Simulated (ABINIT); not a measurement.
# BaRh2P2: single-point calculation

- system: BaRh2P2 (I4/mmm, 5 atoms in the cell)
- method: Kohn-Sham DFT of a periodic cell, LDA, JTH PAW LDA v2.0, no spin polarisation (ABINIT 10.8.3)

The structure derives from a Materials Project entry.

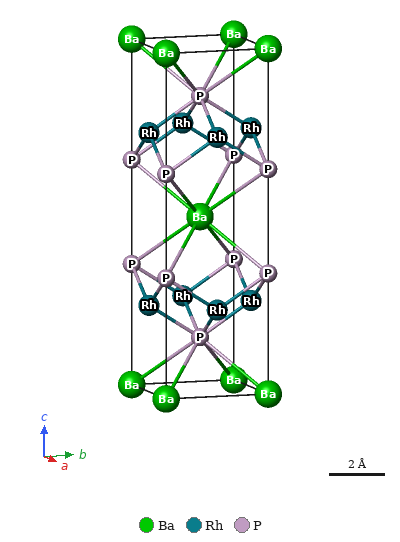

The structure (ball-and-stick view of the cell 2 times as large as that of the calculation, set on its symmetry axes, seen slightly off an axis). Near neighbours in the crystal (not all of them lie inside the picture): Ba has 8 P at 3.40 Å; Rh has 4 P at 2.35 Å; P has 4 Ba at 3.40 Å and 4 Rh at 2.35 Å.

**Summary**

| quantity | value |
| --- | --- |
| outcome | converged |
| space group (tolerance 0.01 Å) | I4/mmm (139) |
| electrons treated | 54 |
| free energy | −7154.6555 eV |
| Fermi energy | 9.073 eV |
| gap on the k-point mesh | none (metallic) |
| pressure | −5.64 GPa |
| largest force (length of the vector) | 0.147 eV/Å |
| hardware | 1 thread of Arm Neoverse V1, 24 GiB of memory available, shared host |
| wall time | 6.8 min |
| peak memory | 0.32 GiB |

**Remarks**

The cell is under a tension of 5.6 GPa at this level, so it is not at its volume of zero pressure.

**Input**
```
# Pseudopotentials
pp_dirpath "./"
pseudos "Ba.LDA_PW-JTH.xml, Rh.LDA_PW-JTH.xml, P.LDA_PW-JTH.xml"

# Structure
acell 13.187940369 13.187940369 13.187940369
rprim
    -0.2830057584     0.2830057584     0.9164144703
     0.2830057584    -0.2830057584     0.9164144703
     0.2830057584     0.2830057584    -0.9164144703
ntypat 3
znucl 56 45 15
natom 5
typat 1 2 2 3 3
xred
     0.0000000000     0.0000000000     0.0000000000
     0.2500000000     0.7500000000     0.5000000000
     0.7500000000     0.2500000000     0.5000000000
     0.3490677800     0.3490677800     0.0000000000
     0.6509322200     0.6509322200     0.0000000000

# Plane-wave basis
ecut 544.227725 eV
pawecutdg 40.0

# k points
kptopt 1
ngkpt 7 7 7
nshiftk 1
shiftk 0.0 0.0 0.0

# Exchange and correlation
ixc 7

# Bands and occupations
nband 33
occopt 3
tsmear 0.00183747

# SCF cycle
nstep 100
tolvrs 1.0e-9

# Output
iomode 3
prtwf 0
prtden 0
prteig 0
prtebands 0
```

Run as:
```bash
abinit run.abi > log 2>&1
```

**Output**
```
.Version 10.8.3 of ABINIT
 Symmetries : space group I4/m m m (#139); Bravais tI (body-center tetrag.)
================================================================================
 Values of the parameters that define the memory need of the present run
     intxc =       0    ionmov =       0      iscf =      17    lmnmax =      18
     lnmax =       6     mgfft =      54  mpssoang =       3    mqgrid =    3001
     natom =       5  nloc_mem =       2    nspden =       1   nspinor =       1
    nsppol =       1      nsym =      16    n1xccc =       1    ntypat =       3
    occopt =       3   xclevel =       1
       mpw =        2908          nfft =      157464          nkpt =          40
 PAW method is used; the additional fine FFT grid is defined by:
   mgfftf=        80    nfftf =    512000
================================================================================
================================================================================

--------------------------------------------------------------------------------
------------- Echo of variables that govern the present computation ------------
--------------------------------------------------------------------------------
 -outvars: echo values of preprocessed input variables --------
            acell      1.3187940369E+01  1.3187940369E+01  1.3187940369E+01 Bohr
              amu      1.37327000E+02  1.02905500E+02  3.09737620E+01
             ecut      2.00000000E+01 Hartree
              ixc           7
         kptrlatt        7    0    0      0    7    0      0    0    7
          kptrlen      5.22516829E+01
            natom           5
            nband          33
            ngfft          54      54      54
          ngfftdg          80      80      80
             nkpt          40
            nstep         100
             nsym          16
           ntypat           3
           occopt           3
        pawecutdg      4.00000000E+01 Hartree
           prtden           0
        prtebands           0
           prteig           0
            prtwf           0
            rprim     -2.8300575840E-01  2.8300575840E-01  9.1641447030E-01
                       2.8300575840E-01 -2.8300575840E-01  9.1641447030E-01
                       2.8300575840E-01  2.8300575840E-01 -9.1641447030E-01
          spgroup         139
           tolvrs      1.00000000E-09
           tsmear      1.83747000E-03 Hartree
            typat      1  2  2  3  3
           useylm           1
           xangst      0.0000000000E+00  0.0000000000E+00  0.0000000000E+00
                       1.9750285582E+00  3.5250283395E-16  3.1977171776E+00
                       0.0000000000E+00  1.9750285582E+00  3.1977171776E+00
                       6.9656736138E-18  8.9628612690E-18  4.4648801450E+00
                       7.9853101581E-18  2.1717793842E-17  8.3259885654E+00
            xcart      0.0000000000E+00  0.0000000000E+00  0.0000000000E+00
                       3.7322630659E+00  6.6613381478E-16  6.0428096938E+00
                       0.0000000000E+00  3.7322630659E+00  6.0428096938E+00
                       1.3163215413E-17  1.6937353103E-17  8.4374006591E+00
                       1.5090049229E-17  4.1040682421E-17  1.5733838116E+01
             xred      0.0000000000E+00  0.0000000000E+00  0.0000000000E+00
                       2.5000000000E-01  7.5000000000E-01  5.0000000000E-01
                       7.5000000000E-01  2.5000000000E-01  5.0000000000E-01
                       3.4906778000E-01  3.4906778000E-01  4.0324821676E-18
                       6.5093222000E-01  6.5093222000E-01  7.5196644315E-18
            znucl       56.00000   45.00000   15.00000

================================================================================

 chkinp: Checking input parameters for consistency.

================================================================================
== DATASET  1 ==================================================================

--- !DatasetInfo
iteration_state: {dtset: 1, }
dimensions: {natom: 5, nkpt: 40, mband: 33, nsppol: 1, nspinor: 1, nspden: 1, mpw: 2908, }
cutoff_energies: {ecut:  20.0, pawecutdg:  40.0, }
electrons: {nelect:   5.40000000E+01, charge:   0.00000000E+00, occopt:   3.00000000E+00, tsmear:   1.83747000E-03, }
meta: {optdriver: 0, ionmov: 0, optcell: 0, iscf: 17, paral_kgb: 0, }
...

 Exchange-correlation functional for the present dataset will be:
  LDA: Perdew-Wang 92 LSD fit to Ceperley-Alder data - ixc=7
  J.P.Perdew and Y.Wang, PRB 45, 13244 (1992)

 Real(R)+Recip(G) space primitive vectors, cartesian coordinates (Bohr,Bohr^-1):
 R(1)= -3.7322631  3.7322631 12.0856194  G(1)=  0.0000000  0.1339670  0.0413715
 R(2)=  3.7322631 -3.7322631 12.0856194  G(2)=  0.1339670  0.0000000  0.0413715
 R(3)=  3.7322631  3.7322631-12.0856194  G(3)=  0.1339670  0.1339670  0.0000000
 Unit cell volume ucvol=  6.7340044E+02 bohr^3
 Angles (23,13,12)=  1.47120640E+02  1.47120640E+02  4.71851881E+01 degrees

 Coarse grid specifications (used for wave-functions):

 getcut: wavevector=  0.0000  0.0000  0.0000  ngfft=  54  54  54
         ecut(hartree)=     20.000   => boxcut(ratio)=   2.03503

 Fine grid specifications (used for densities):

 getcut: wavevector=  0.0000  0.0000  0.0000  ngfft=  80  80  80
         ecut(hartree)=     40.000   => boxcut(ratio)=   2.13150

--- Pseudopotential description ------------------------------------------------
- pspini: atom type   1  psp file is ./Ba.LDA_PW-JTH.xml
 Pseudopotential format is: paw10
 basis_size (lnmax)=  6 (lmn_size= 18), orbitals=   0   0   1   1   2   2
 Spheres core radius: rc_sph= 2.31518568
 Shapefunction is SIN type: shapef(r)=[sin(pi*r/rshp)/(pi*r/rshp)]**2
 Radius for shape functions =  1.90897922
 Compensation charge density is not taken into account in XC energy/potential

- pspini: atom type   2  psp file is ./Rh.LDA_PW-JTH.xml
 Pseudopotential format is: paw10
 basis_size (lnmax)=  6 (lmn_size= 18), orbitals=   0   0   1   1   2   2
 Spheres core radius: rc_sph= 2.21251062
 Shapefunction is SIN type: shapef(r)=[sin(pi*r/rshp)/(pi*r/rshp)]**2
 Radius for shape functions =  2.00372819
 Compensation charge density is not taken into account in XC energy/potential

- pspini: atom type   3  psp file is ./P.LDA_PW-JTH.xml
 Pseudopotential format is: paw10
 basis_size (lnmax)=  4 (lmn_size=  8), orbitals=   0   0   1   1
 Spheres core radius: rc_sph= 1.60765221
 Shapefunction is SIN type: shapef(r)=[sin(pi*r/rshp)/(pi*r/rshp)]**2
 Radius for shape functions =  1.60765221
 Compensation charge density is not taken into account in XC energy/potential

   5.68267177E+03                                ecore*ucvol(ha*bohr**3)
--------------------------------------------------------------------------------

================================================================================

--- !BeginCycle
iteration_state: {dtset: 1, }
solver: {iscf: 17, nstep: 100, nline: 4, wfoptalg: 10, }
tolerances: {tolvrs: 1.00E-09, }
...

     iter   Etot(hartree)      deltaE(h)  residm     nres2
 ETOT  1  -258.27254768296    -2.583E+02 1.149E+01 2.315E+02
 ETOT  2  -263.47681283268    -5.204E+00 9.504E-02 4.802E+02
 ETOT  3  -262.95779348378     5.190E-01 5.274E-02 2.762E+01
 ETOT  4  -262.94390420954     1.389E-02 3.085E-02 6.320E+00
 ETOT  5  -262.93803168816     5.873E-03 9.287E-03 4.586E+00
 ETOT  6  -262.92864261116     9.389E-03 8.230E-03 1.780E-01
 ETOT  7  -262.92878012070    -1.375E-04 5.463E-03 2.598E-02
 ETOT  8  -262.92874150565     3.862E-05 2.777E-03 3.116E-03
 ETOT  9  -262.92874071922     7.864E-07 2.693E-03 1.100E-03
 ETOT 10  -262.92873948558     1.234E-06 1.277E-03 8.761E-05
 ETOT 11  -262.92873942441     6.117E-08 9.412E-04 8.886E-06
 ETOT 12  -262.92873941494     9.476E-09 8.418E-04 2.109E-06
 ETOT 13  -262.92873941279     2.145E-09 5.036E-04 4.624E-08
 ETOT 14  -262.92873941283    -3.456E-11 5.906E-04 2.855E-09
 ETOT 15  -262.92873941282     4.093E-12 3.394E-04 4.447E-10

 At SCF step   15       nres2   =  4.45E-10 < tolvrs=  1.00E-09 =>converged.

 Cartesian components of stress tensor (hartree/bohr^3)
  sigma(1 1)=  2.02471371E-04  sigma(3 2)=  0.00000000E+00
  sigma(2 2)=  2.02471371E-04  sigma(3 1)=  0.00000000E+00
  sigma(3 3)=  1.70509855E-04  sigma(2 1)=  0.00000000E+00

--- !ResultsGS
iteration_state: {dtset: 1, }
comment   : Summary of ground state results
lattice_vectors:
- [ -3.7322631,   3.7322631,  12.0856194, ]
- [  3.7322631,  -3.7322631,  12.0856194, ]
- [  3.7322631,   3.7322631, -12.0856194, ]
lattice_lengths: [  13.18794,   13.18794,   13.18794, ]
lattice_angles: [147.121, 147.121,  47.185, ] # degrees, (23, 13, 12)
lattice_volume:   6.7340044E+02
convergence: {deltae:  4.093E-12, res2:  4.447E-10, residm:  3.394E-04, diffor: null, }
etotal    :  -2.62928739E+02
entropy   :   0.00000000E+00
fermie    :   3.33434748E-01
cartesian_stress_tensor: # hartree/bohr^3
- [  2.02471371E-04,   0.00000000E+00,   0.00000000E+00, ]
- [  0.00000000E+00,   2.02471371E-04,   0.00000000E+00, ]
- [  0.00000000E+00,   0.00000000E+00,   1.70509855E-04, ]
pressure_GPa:  -5.6435E+00
xred      :
- [  0.0000E+00,   0.0000E+00,   0.0000E+00, Ba]
- [  2.5000E-01,   7.5000E-01,   5.0000E-01, Rh]
- [  7.5000E-01,   2.5000E-01,   5.0000E-01, Rh]
- [  3.4907E-01,   3.4907E-01,   4.0325E-18,  P]
- [  6.5093E-01,   6.5093E-01,   7.5197E-18,  P]
cartesian_forces: # hartree/bohr
- [  3.59388875E-19,   1.24441803E-20,   8.67361738E-20, ]
- [  3.59388875E-19,   1.24441803E-20,   8.67361738E-20, ]
- [  3.59388875E-19,   1.24441803E-20,   8.67361738E-20, ]
- [ -4.51395236E-19,  -1.66570167E-18,  -2.85289859E-03, ]
- [ -6.26771390E-19,   1.62836913E-18,   2.85289859E-03, ]
force_length_stats: {min:   3.69916728E-19, max:   2.85289859E-03, mean:   1.14115944E-03, }
...

 Integrated electronic density in atomic spheres:
 ------------------------------------------------
 Atom  Sphere_radius  Integrated_density
    1        2.31519          6.49788302
    2        2.21251         14.99708841
    3        2.21251         14.99708841
    4        1.60765          1.57431200
    5        1.60765          1.57431200

================================================================================

 ----iterations are completed or convergence reached----

 Mean square residual over all n,k,spin=   22.217E-07; max=  33.944E-05
 reduced coordinates (array xred) for    5 atoms
       0.000000000000      0.000000000000      0.000000000000
       0.250000000000      0.750000000000      0.500000000000
       0.750000000000      0.250000000000      0.500000000000
       0.349067780000      0.349067780000      0.000000000000
       0.650932220000      0.650932220000      0.000000000000
 rms dE/dt=  2.1806E-02; max dE/dt=  3.4479E-02; dE/dt below (all hartree)
    1       0.000000000000      0.000000000000      0.000000000000
    2      -0.000000000000      0.000000000000      0.000000000000
    3       0.000000000000      0.000000000000      0.000000000000
    4       0.034479046570      0.034479046570     -0.034479046570
    5      -0.034479046570     -0.034479046570      0.034479046570

 cartesian coordinates (angstrom) at end:
    1      0.00000000000000     0.00000000000000     0.00000000000000
    2      1.97502855820968     0.00000000000000     3.19771717761468
    3      0.00000000000000     1.97502855820968     3.19771717761468
    4      0.00000000000000     0.00000000000000     4.46488014503129
    5      0.00000000000000     0.00000000000000     8.32598856542744

 cartesian forces (hartree/bohr) at end:
    1      0.00000000000000     0.00000000000000     0.00000000000000
    2      0.00000000000000     0.00000000000000     0.00000000000000
    3      0.00000000000000     0.00000000000000     0.00000000000000
    4     -0.00000000000000    -0.00000000000000    -0.00285289859492
    5     -0.00000000000000     0.00000000000000     0.00285289859492
 frms,max,avg= 1.0417313E-03 2.8528986E-03   0.000E+00  0.000E+00  0.000E+00 h/b

 cartesian forces (eV/Angstrom) at end:
    1      0.00000000000000     0.00000000000000     0.00000000000000
    2      0.00000000000000     0.00000000000000     0.00000000000000
    3      0.00000000000000     0.00000000000000     0.00000000000000
    4     -0.00000000000000    -0.00000000000000    -0.14670194415078
    5     -0.00000000000000     0.00000000000000     0.14670194415078
 frms,max,avg= 5.3567976E-02 1.4670194E-01   0.000E+00  0.000E+00  0.000E+00 e/A
 length scales= 13.187940369000 13.187940369000 13.187940369000 bohr
              =  6.978757497288  6.978757497288  6.978757497288 angstroms
 Fermi (or HOMO) energy (hartree) =   0.33343   Average Vxc (hartree)=  -0.40811
 Eigenvalues (hartree) for nkpt=  40  k points:
 kpt#   1, nband= 33, wtk=  0.00292, kpt=  0.0000  0.0000  0.0000 (reduced coord)
  -2.57410   -2.57230   -1.40441   -1.40441   -1.39513   -1.39513   -1.39351   -1.39126
  -0.70464   -0.17048   -0.14924   -0.14924   -0.12675   -0.07344    0.09860    0.12295
   0.12295    0.13051    0.13273    0.19005    0.19005    0.24120    0.25056    0.27360
   0.29596    0.29596    0.32460    0.33844    0.40343    0.41270    0.41960    0.41960
   0.46215
      occupation numbers for kpt#   1
   2.00000    2.00000    2.00000    2.00000    2.00000    2.00000    2.00000    2.00000
   2.00000    2.00000    2.00000    2.00000    2.00000    2.00000    2.00000    2.00000
   2.00000    2.00000    2.00000    2.00000    2.00000    2.00000    2.00000    2.00000
   2.00000    2.00000    1.98383    0.12338    0.00000    0.00000    0.00000    0.00000
   0.00000
 prteigrs : prtvol=0 or 1, do not print more k-points.

--- !EnergyTerms
iteration_state     : {dtset: 1, }
comment             : Components of total free energy in Hartree
kinetic             :  4.43162173587084E+01
hartree             :  9.66784739729854E+01
xc                  : -2.43127126895204E+01
Ewald energy        : -1.56002985908435E+02
psp_core            :  8.43877045288397E+00
local_psp           : -2.76669273070756E+02
PAW spherical_terms :  4.46237661232079E+01
internal            : -2.62927743760926E+02
'-kT*entropy'       : -9.97466138174388E-04
total_energy        : -2.62928741227064E+02
total_energy_eV     : -7.15465553269923E+03
...

--- !EnergyTermsDC
iteration_state     : {dtset: 1, }
comment             : '"Double-counting" decomposition of free energy'
band_energy         : -2.46791234229434E+01
Ewald energy        : -1.56002985908435E+02
psp_core            :  8.43877045288397E+00
xc_dc               : -9.45278005069715E+01
PAW spherical_terms :  3.84339743878252E+00
internal            : -2.62927741946684E+02
'-kT*entropy'       : -9.97466138174388E-04
total_energy_dc     : -2.62928739412822E+02
total_energy_dc_eV  : -7.15465548333118E+03
...

--- !EnergyTermsWithPAWCore
iteration_state     : {dtset: 1, }
comment             : 'Components of total free energy, including PAW core contributions'
Total energy        : -1.83712419926040E+04
Total energy DC     : -1.83712419907897E+04
Total energy (eV)   : -4.99906961679132E+05
Total energy DC (eV): -4.99906961629764E+05
...

 Cartesian components of stress tensor (hartree/bohr^3)
  sigma(1 1)=  2.02471371E-04  sigma(3 2)=  0.00000000E+00
  sigma(2 2)=  2.02471371E-04  sigma(3 1)=  0.00000000E+00
  sigma(3 3)=  1.70509855E-04  sigma(2 1)=  0.00000000E+00

-Cartesian components of stress tensor (GPa)         [Pressure= -5.6435E+00 GPa]
- sigma(1 1)=  5.95691341E+00  sigma(3 2)=  0.00000000E+00
- sigma(2 2)=  5.95691341E+00  sigma(3 1)=  0.00000000E+00
- sigma(3 3)=  5.01657313E+00  sigma(2 1)=  0.00000000E+00

== END DATASET(S) ==============================================================
================================================================================

 -outvars: echo values of variables after computation  --------
            acell      1.3187940369E+01  1.3187940369E+01  1.3187940369E+01 Bohr
           etotal     -2.6292873941E+02
            fcart      3.5938887549E-19  1.2444180296E-20  8.6736173799E-20
                       3.5938887549E-19  1.2444180296E-20  8.6736173799E-20
                       3.5938887549E-19  1.2444180296E-20  8.6736173799E-20
                      -4.5139523632E-19 -1.6657016695E-18 -2.8528985949E-03
                      -6.2677139016E-19  1.6283691286E-18  2.8528985949E-03
            rprim     -2.8300575840E-01  2.8300575840E-01  9.1641447030E-01
                       2.8300575840E-01 -2.8300575840E-01  9.1641447030E-01
                       2.8300575840E-01  2.8300575840E-01 -9.1641447030E-01
           strten      2.0247137149E-04  2.0247137149E-04  1.7050985507E-04
                       0.0000000000E+00  0.0000000000E+00  0.0000000000E+00
           xangst      0.0000000000E+00  0.0000000000E+00  0.0000000000E+00
                       1.9750285582E+00  3.5250283395E-16  3.1977171776E+00
                       0.0000000000E+00  1.9750285582E+00  3.1977171776E+00
                       6.9656736138E-18  8.9628612690E-18  4.4648801450E+00
                       7.9853101581E-18  2.1717793842E-17  8.3259885654E+00
             xred      0.0000000000E+00  0.0000000000E+00  0.0000000000E+00
                       2.5000000000E-01  7.5000000000E-01  5.0000000000E-01
                       7.5000000000E-01  2.5000000000E-01  5.0000000000E-01
                       3.4906778000E-01  3.4906778000E-01  4.0324821676E-18
                       6.5093222000E-01  6.5093222000E-01  7.5196644315E-18
 Calculation completed.
```

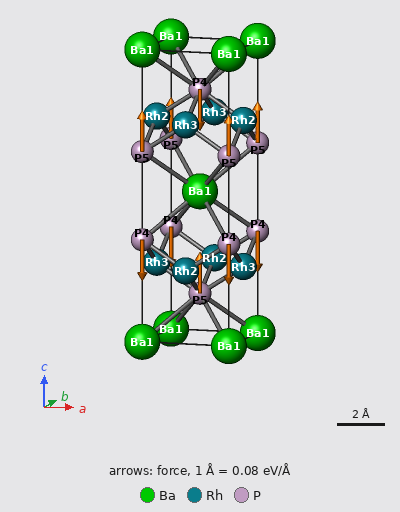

Forces on the atoms as orange arrows (ball-and-stick view of the cell 2 times as large as that of the calculation, set on its symmetry axes, seen slightly off an axis; atoms are numbered from 1 in the order of the input). The largest act on P4, P5 (0.15 eV/Å). The geometry is not a stationary point of this energy.
